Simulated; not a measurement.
IrO2: single-point calculation

IrO2 (P4₂/mnm, 6 atoms in the cell), computed with DFT PBEsol, scalar-relativistic, plane waves, PAW, PAW set soft_1, no spin polarisation.

The structure derives from an entry of the Crystallography Open Database. Figures and captions count atoms from 1; the log counts them from 0 in places.

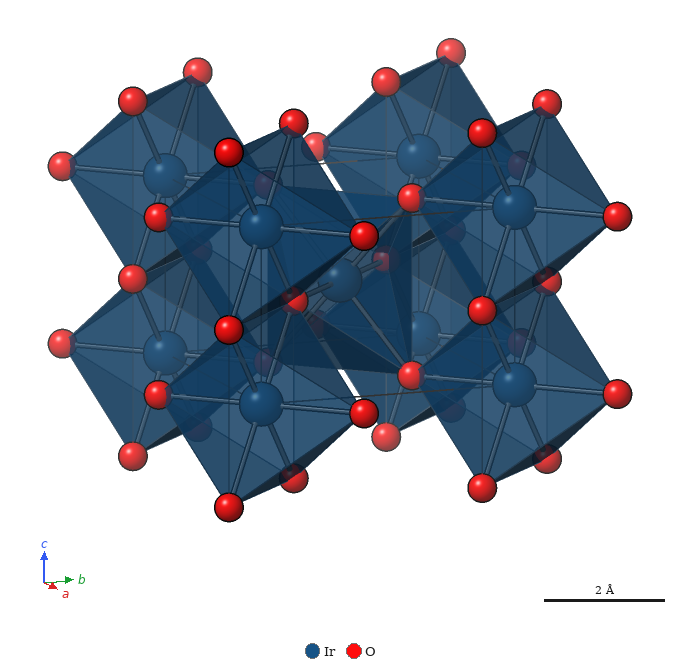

Fig. 1: The structure as given in the input (polyhedral view of the cell of the calculation, seen slightly off an axis; polyhedra are completed across the faces of the cell).

## Input
```yaml
crystal:
  lattice:
    - [4.5518333519, 0.0, 0.0]
    - [0.0, 4.5518333519, 0.0]
    - [0.0, 0.0, 3.0433557791]
  atoms:
    - { symbol: Ir, position: [0.0, 0.0, 0.0] }
    - { symbol: Ir, position: [0.5, 0.5, 0.5] }
    - { symbol: O, position: [0.293980422, 0.293980422, 0.0] }
    - { symbol: O, position: [0.206019578, 0.793980422, 0.5] }
    - { symbol: O, position: [0.706019578, 0.706019578, 0.0] }
    - { symbol: O, position: [0.793980422, 0.206019578, 0.5] }
basis:
  ecutwfc: 520.0
kpoints:
  mp_grid: { grid: [10, 10, 12] }
hamiltonian:
  xc: pbesol
  pseudopotentials: { kind: paw, paw: { folder: soft_1 } }
scf:
  occupations: { method: gaussian, width: 0.15 }
output:
  forces: true
  stress: true
  eigenvalues: true
  write_density: true
  write_potential: true
  elf: true
  volumetric_format: npy
```

Run on 4 threads of AMD EPYC (Zen 3), 32 GiB of memory available, shared host.

Launched with:
```bash
dft run input.yaml --threads 4 --pin off --max-ram 8192MiB --backend cpu --events-out ev --progress --plain --runs-dir out
```

## What the program printed
```
Warning: [file] the record states the generating functional pbe (its physics header spells it `PBE`), which answers neither for hamiltonian.xc's functional nor for the pbesol family's — results may be inconsistent (PPs are generated against a specific XC)
Warning: [file] the record states the generating functional pbe (its physics header spells it `PBE`), which answers neither for hamiltonian.xc's functional nor for the pbesol family's — results may be inconsistent (PPs are generated against a specific XC)
Engine: dft, x86_64-unknown-linux-gnu
Pseudopotentials: kind: paw
Pseudopotential: Ir, paw, valence charge 17, recommended cutoff 420 eV (normal), [file]
Pseudopotential: O, paw, valence charge 6, recommended cutoff 420 eV (normal), [file]
Functional definition: PBEsol
  exchange = pbesol_x
  correlation = pbesol_c
Crystal: 6 atoms, lattice volume = 63.056 Å³
Basis set: ecut = 520 eV, 1679 PW (Γ), exchange–correlation on 72×72×48 points (8 copies of the dense FFT grid, shifted against one another)
Bands: 35, of which v1, the nominal top of the filled ones, is band 29 counted from 1 (28 counted from 0)
Symmetry: 16 space group operations
Space group: P42/mnm (ITA 136), of the structure as read, at distance tolerance 4.0e-5 Å
k-points: 147 of 1200
Non-local potential: Ir, projectors of the file, l = 0: 3, l = 1: 2, l = 2: 2, l = 3: 1
Non-local potential: O, projectors of the file, l = 0: 2, l = 1: 2, l = 2: 1
PAW form: soft (Blöchl's): semilocal exchange-correlation on the pseudo side does not see the compensation charge
PAW frozen core: Ir, regenerated for the run's functional, and the local potential with it (the file was generated under x = pbe(κ = 0.804, μ = 0.2195149727645171), c = pbe(β = 0.06672455060314922))
PAW frozen core: O, regenerated for the run's functional, and the local potential with it (the file was generated under x = pbe(κ = 0.804, μ = 0.2195149727645171), c = pbe(β = 0.06672455060314922))
PAW one-centre angular grid: Ir, 590 points (default); XC on 64 Gauss nodes
PAW one-centre angular grid: O, 110 points (default); XC on 64 Gauss nodes
Initial density: superposition of atomic densities (chi_scale 0.1, normalization cell, long waves kept (reshape's long-wave potential 0.00 eV rms))
Initial wavefunctions: pseudopotential atomic-orbital guess
Functional: x = pbesol(κ = 0.804, μ = 0.12345679012345678), c = pbesol(β = 0.046)
SCF iter   1: F=—  HF=-25839.256614 eV  |F-HF|=—  |Δ(HF+E_count)|=         —  Δρ=9.28e-2  dr2=2.08e0  ethr=3.10e-3  ⟨swp⟩=5.3  Hψ=19467  notcnv=0
preconditioner: auto → Kerker (q_TF=auto, 2.691 Å⁻¹)  [metal: Δε(μ)=0.013 eV  Ē_g=11.050 eV  σ=0.150 eV  W_gap=0.05  n_scr=18 (ndim 8)  ℏωp=30.3 eV  f_vac=0.000  D(μ)=2.96/eV (n_scr^D=30)]
SCF iter   2: F=—  HF=-25839.022624 eV  |F-HF|=—  |Δ(HF+E_count)|=   2.34e-1  Δρ=5.01e-2  dr2=6.33e-1  ethr=3.10e-3  ⟨swp⟩=2.0  Hψ=6945  notcnv=0  defer=77
SCF iter   3: F=—  HF=-25838.945619 eV  |F-HF|=—  |Δ(HF+E_count)|=   7.70e-2  Δρ=6.01e-3  dr2=2.58e-2  ethr=1.09e-3  ⟨swp⟩=2.2  Hψ=7237  notcnv=0  defer=121
SCF iter   4: F=—  HF=-25838.948990 eV  |F-HF|=—  |Δ(HF+E_count)|=   3.37e-3  Δρ=1.91e-3  dr2=3.97e-3  ethr=4.44e-5  ⟨swp⟩=1.9  Hψ=8184  notcnv=0  defer=150
SCF iter   5: F=—  HF=-25838.949751 eV  |F-HF|=—  |Δ(HF+E_count)|=   7.61e-4  Δρ=5.79e-4  dr2=2.43e-4  ethr=6.84e-6  ⟨swp⟩=2.1  Hψ=7295  notcnv=0  defer=150
SCF iter   6: F=—  HF=-25838.949865 eV  |F-HF|=—  |Δ(HF+E_count)|=   1.14e-4  Δρ=1.86e-4  dr2=2.56e-5  ethr=4.19e-7  ⟨swp⟩=2.0  Hψ=7104  notcnv=0  defer=150
SCF iter   7: F=—  HF=-25838.949855 eV  |F-HF|=—  |Δ(HF+E_count)|=   1.00e-5  Δρ=4.02e-5  dr2=8.91e-7  ethr=4.41e-8  ⟨swp⟩=2.2  Hψ=7413  notcnv=0  defer=150
SCF iter   8: F=-25838.949856 eV  HF=-25838.949856 eV  |F-HF|=1.48e-8  |Δ(HF+E_count)|=   6.07e-7  Δρ=7.49e-6  dr2=2.08e-8  ethr=1.72e-10  ⟨swp⟩=14.4  Hψ=38421  notcnv=0
SCF 1 converged in 8 iterations: F = -25838.949856 eV  dr2 = 2.08e-8
  greatest PAW one-centre occupation: 1.000 electrons in one spin orbital (limit 2), on the Ir atom at site 1 (counted from 0), in its partial waves of l = 0
```

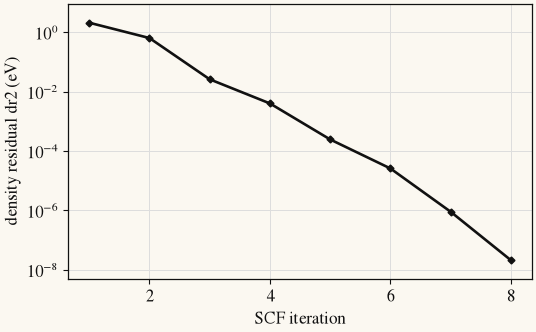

Fig. 2: Convergence of the self-consistent field: density residual dr2 against the SCF iteration. The residual falls at every step.

```
SCF converged after 8 iterations
Free energy (F): -25838.949856 eV
Harris-Foulkes:  -25838.949856 eV  (|F-HF|=1.48e-8)
Internal energy: -25838.918257 eV  (E = F + TS)
E sigma→0 (E₀):  -25838.934056 eV
Entropy (-TS):   -0.031599 eV (-5.267 meV/atom)
Fermi energy:    14.719705 eV
--- Per-component energies (eV) ---
  E_band       = -453.351663
  E_kinetic    = 1748.139410
  E_local      = -4496.431336  (includes V_loc(G=0)·N_el)
  E_nonlocal   = 600.214784
  E_hartree    = 1650.269717
  E_xc         = -735.456921
  E_vxc        = -868.626798  (∫ρ·V_xc dr)
  E_paw        = -18887.088391  (= ΣΔE_a)
  E_vpaw       = -737.184087  (= ΣTr[D̂ρ^β])
  E_aug_tail   = 0.001299  (compensation charges beyond the density's cutoff)
  E_ewald      = -5719.238665
  E_core_change = 0.671848  (= ΣΔE_core)
  E_smearing   = -0.031599  (= −TS)
  E_closure    = 0.000000  (closes the sum)
  Σ components = -25838.949856   (vs F -25838.949856, Δ=0.00e0)
--- Forces (eV/Å), atoms counted from 1 ---
  atom   1  Ir     0.00000000     0.00000000     0.00000000
  atom   2  Ir     0.00000000    -0.00000000     0.00000000
  atom   3  O      1.58941224     1.58941224     0.00000000
  atom   4  O     -1.58941224     1.58941224     0.00000000
  atom   5  O     -1.58941224    -1.58941224     0.00000000
  atom   6  O      1.58941224    -1.58941224     0.00000000
  max |Σ_I F_I| component: 6.66e-16 eV/Å
--- Stress (GPa, compression-positive) ---
        4.006319       0.000000       0.000000
        0.000000       4.006319       0.000000
        0.000000       0.000000       2.157449
  P = ⅓ Tr σ = 3.3900 GPa (33.900 kbar)
--- Band table (eV; the first three rows and the last of 147) ---
  k-point 0: bands = ["-78.8331", "-78.8317", "-35.8436", "-35.8436", "-35.5739", "-35.5739", "-35.4699", "-35.4533", "-6.6307", "-5.3220", "-4.3892", "-4.3892", "4.5076", "4.7525", "6.2597", "6.9438", "6.9438", "9.3933", "9.3933", "9.6359", "11.1430", "11.5408", "11.5408", "11.6620", "11.7587", "11.9417", "12.3201", "12.3201", "12.4811", "15.5818", "16.0656", "18.3547", "18.3547", "18.5980", "21.1491"]
  k-point 1: bands = ["-78.8328", "-78.8314", "-35.8427", "-35.8427", "-35.5725", "-35.5725", "-35.4798", "-35.4638", "-6.5639", "-5.2896", "-4.4220", "-4.4220", "4.6192", "4.8264", "6.3362", "6.9144", "6.9144", "9.2966", "9.5129", "9.5129", "10.5692", "11.0955", "11.0955", "11.8363", "11.9313", "12.1039", "12.5113", "12.7291", "12.7291", "15.7546", "15.9955", "18.2123", "18.2123", "18.8673", "20.9950"]
  k-point 2: bands = ["-78.8319", "-78.8306", "-35.8403", "-35.8403", "-35.5687", "-35.5687", "-35.5069", "-35.4926", "-6.3740", "-5.2058", "-4.5109", "-4.5109", "4.9369", "5.0315", "6.5635", "6.8731", "6.8731", "8.5745", "9.7348", "9.7779", "9.7779", "10.4229", "10.4229", "11.4947", "12.2374", "12.6154", "12.6432", "13.3254", "13.3254", "15.7912", "16.1882", "17.9006", "17.9006", "19.5874", "20.5412"]
  k-point 146: bands = ["-78.8278", "-78.8278", "-35.8311", "-35.8311", "-35.6127", "-35.6127", "-35.5535", "-35.5535", "-5.0681", "-5.0681", "-4.9717", "-4.9717", "6.1293", "6.1293", "6.5142", "6.5142", "7.1328", "7.1328", "8.2654", "8.2654", "9.8431", "9.8431", "11.5221", "11.5221", "13.4897", "13.4897", "13.6549", "13.6549", "13.8649", "13.8649", "17.2384", "17.2384", "18.4239", "18.4239", "23.7727"]
```

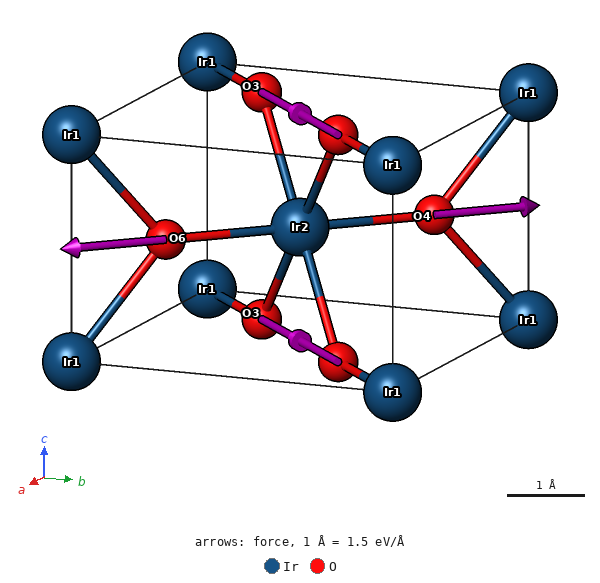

Fig. 3: Forces on the atoms as pink arrows (ball-and-stick view of the cell of the calculation, seen slightly off an axis; atoms are numbered from 1 in the order of the input). The largest act on all 4 O atoms (2.25 eV/Å). The geometry is not a stationary point of this energy.

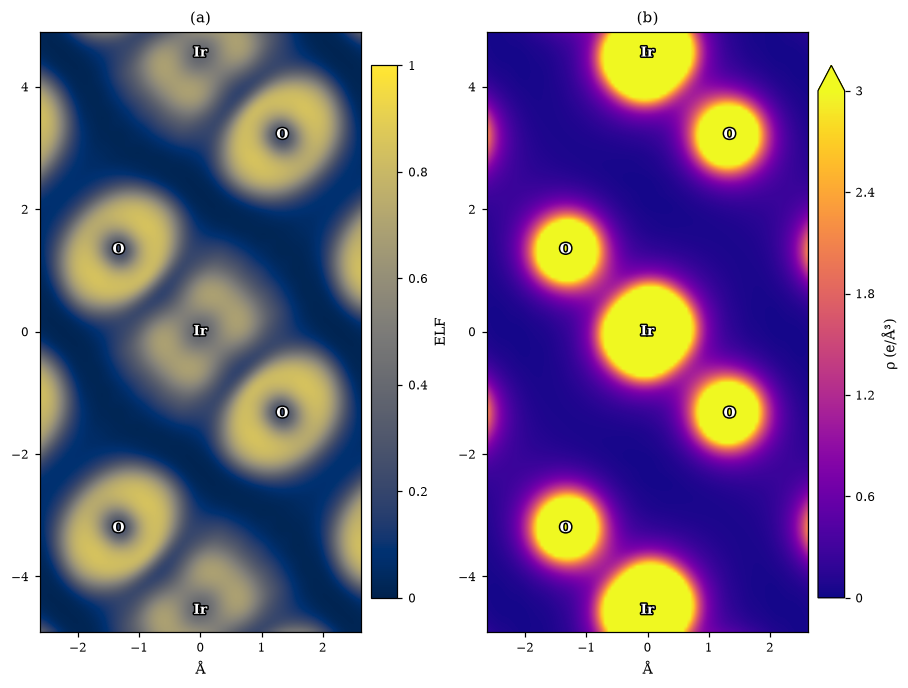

Fig. 4: (a) electron localisation function; (b) valence electron density on the (001) plane of the conventional cell. The section cuts through Ir and O sites. Ir–O (1.89 Å): the density is about 1.1 e/Å³ at the midpoint; the ELF is about 0.20 at the midpoint (no shared pair; the contact is polar). Away from the nuclei the density in this plane falls to 0.04 e/Å³ at its lowest. The strong features right at Ir lie inside the PAW spheres (semicore, d or f shells) and say nothing about bonding. The fields are those of the smooth PAW valence density.

## Results in brief

| quantity | value |
| --- | --- |
| outcome | converged |
| space group (tolerance 0.01 Å) | P4₂/mnm (136) |
| electrons treated | 58 |
| free energy | −25838.9499 eV |
| Fermi energy | 14.720 eV |
| gap on the k-point mesh | none (metallic) |
| pressure | 3.39 GPa |
| largest force (length of the vector) | 2.248 eV/Å |
| wall time | 5.3 s (CPU time 20 s) |
| peak memory | 0.65 GiB |

## Notes

The program warns: the PAW datasets were made with another functional. Spin–orbit coupling is left out, which matters for Ir.
